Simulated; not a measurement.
## Electronic structure of Al₇Ga₈SiN₁₆ (cell with a defect) in real space

Input

```
crystal:
  lattice:
    - [0.0, -6.3365469518, 4.4631407588]
    - [0.0, 6.3365469518, 4.4631407588]
    - [-6.3365469518, 0.0, -4.4631407588]
  atoms:
    - { symbol: Si, position: [0.5094315693, 0.2462018717, 0.2560876427], spin: 0.2 }
    - { symbol: Al, position: [0.25, 0.5, 0.25] }
    - { symbol: Al, position: [0.75, 0.0, 0.25] }
    - { symbol: Al, position: [1.0, 0.75, 0.25] }
    - { symbol: Al, position: [0.75, 0.5, 0.75] }
    - { symbol: Al, position: [1.0, 0.25, 0.75] }
    - { symbol: Al, position: [0.5, 0.75, 0.75] }
    - { symbol: Al, position: [0.25, 0.0, 0.75] }
    - { symbol: Ga, position: [0.75, 0.25, 0.0] }
    - { symbol: Ga, position: [0.5, 0.5, 0.0] }
    - { symbol: Ga, position: [0.0, 0.0, 0.0] }
    - { symbol: Ga, position: [0.25, 0.75, 0.0] }
    - { symbol: Ga, position: [0.0, 0.5, 0.5] }
    - { symbol: Ga, position: [0.25, 0.25, 0.5] }
    - { symbol: Ga, position: [0.75, 0.75, 0.5] }
    - { symbol: Ga, position: [0.5, 0.0, 0.5] }
    - { symbol: "N", position: [0.7543703197, 0.2410138333, 0.246001295], spin: 0.2 }
    - { symbol: "N", position: [0.5008219348, 0.4961014176, 0.2465022738], spin: 0.2 }
    - { symbol: "N", position: [0.9941374581, 0.9941374581, 0.25] }
    - { symbol: "N", position: [0.2441374581, 0.7441374581, 0.25] }
    - { symbol: "N", position: [0.9941374581, 0.4941374581, 0.75] }
    - { symbol: "N", position: [0.2441374581, 0.2441374581, 0.75] }
    - { symbol: "N", position: [0.7441374581, 0.7441374581, 0.75] }
    - { symbol: "N", position: [0.4941374581, 0.9941374581, 0.75] }
    - { symbol: "N", position: [0.5106710394, 0.2844231399, 0.5148348843], spin: 0.2 }
    - { symbol: "N", position: [0.2558625419, 0.5058625419, 0.5] }
    - { symbol: "N", position: [0.7558625419, 0.0058625419, 0.5] }
    - { symbol: "N", position: [0.0058625419, 0.7558625419, 0.5] }
    - { symbol: "N", position: [0.7558625419, 0.5058625419, 1.0] }
    - { symbol: "N", position: [0.0058625419, 0.2558625419, 1.0] }
    - { symbol: "N", position: [0.5058625419, 0.7558625419, 1.0] }
    - { symbol: "N", position: [0.2558390103, -0.0015065623, 0.9916900191], spin: 0.2 }
  host:
    lattice:
      - [3.1682734759, 0.0, 0.0]
      - [0.0, 3.1682734759, 0.0]
      - [0.0, 0.0, 4.4631407588]
    atoms:
      - { symbol: Al, position: [0.5, 0.5, 0.5] }
      - { symbol: Ga, position: [0.0, 0.0, 0.0] }
      - { symbol: "N", position: [0.5, 0.0, 0.7382749162] }
      - { symbol: "N", position: [0.0, 0.5, 0.2617250838] }
basis:
  ecutwfc: 420
  xc_grid: 2
kpoints:
  mp_grid: { grid: [2, 2, 2], shift: [0.5, 0.5, 0.5] }
hamiltonian:
  xc: pbe
scf:
  occupations: { method: gaussian, width: 0.01 }
output:
  forces: true
  stress: false
  eigenvalues: true
  populations: true
  charged_corrections:
    defect_position: [0.5, 0.25, 0.25]
    epsilon: [[9.6244, 0.0, 0.0], [0.0, 9.6244, 0.0], [0.0, 0.0, 9.6691]]
  write_density: true
  write_potential: true
  elf: true
  volumetric_format: npy
magnetization:
  spin_polarized: true
relax:
  adjacent_minimum: "off"
  f_tol: 0.025
  max_steps: 45
```

Run with:

```sh
dft run input.yaml --threads 4 --pin off --max-ram 10240MiB --backend cpu --events-out ev --progress --plain --runs-dir out
```

The fields are those of the run's last geometry, not of the input's.

Spin-polarised.

Level of theory: DFT PBE, scalar-relativistic, plane waves, PAW.

The density is the valence pseudo-density of a PAW calculation; it isn't the true density close to the nuclei.

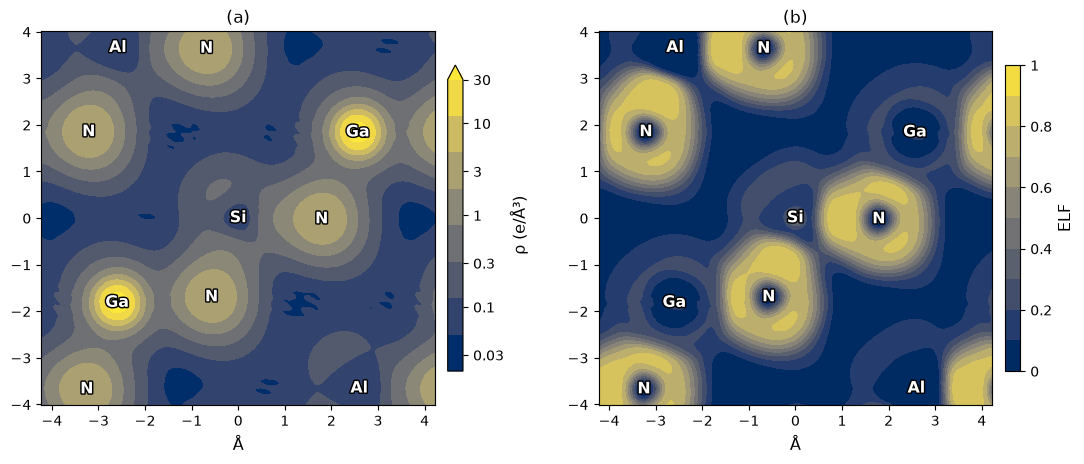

Figure 1. (a) valence charge density (pseudo); (b) electron localisation function on the (011̄) plane of the calculation cell.

Question: What does the map show?

Answer:
- The plane passes through Si, Al, Ga and N nuclei.
- Si–N (1.79 Å): the density is about 1 e/Å³ at the midpoint; the ELF peaks at about 0.90 between the atoms.
- Al–N (1.91 Å): ρ is about 0.67 e/Å³ halfway; the ELF peaks at about 0.90 between the atoms.
- Ga–N (1.97 Å): ρ is about 0.71 e/Å³ halfway; the ELF peaks at about 0.85 in the valence shell of N, 0.7 Å from its nucleus, and is about 0.45 at the midpoint.
- Ga–N (2.02 Å): ρ at the midpoint is about 0.66 e/Å³; the ELF peaks at about 0.85 in the valence shell of N, 0.7 Å from its nucleus, and is about 0.45 at the midpoint.
- The density dies away to nearly zero in the voids.

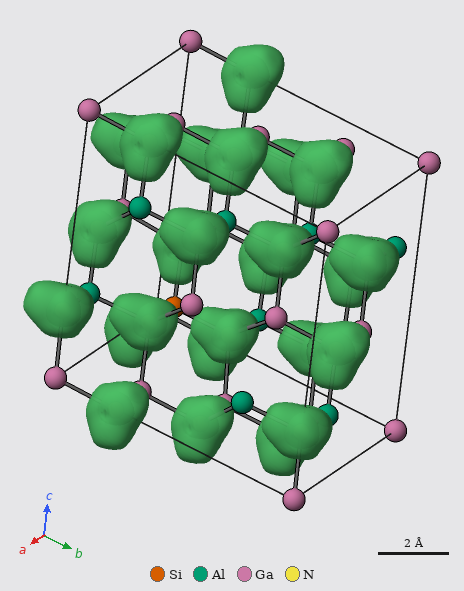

Figure 2. Isosurface of the ELF at 0.75 (green), seen slightly off an axis. Core shells and regions of very low density are left out. Sticks mark near contacts.

Question: Describe the localisation domains.

Answer: The surface consists of 16 regions on N in which the atom's valence shell and bonds are merged, counted in one cell of 32 atoms. Any copies at cell faces, edges or corners count once. Along the contacts the grid gives the following. Al–N (1.90 Å): the ELF peaks at about 0.90 between the atoms.

Question: Does the calculation give a band gap?

Answer: It has no gap at the Fermi level in this calculation.

Time and hardware: the PBE relaxation behind this (32 atoms in its input) needed 86 s (wall time) on 4 threads of Intel Xeon Platinum 8375C (Ice Lake), with a peak memory of 1.4 GiB. The machine was shared, so the time is rough. The program was a development build.
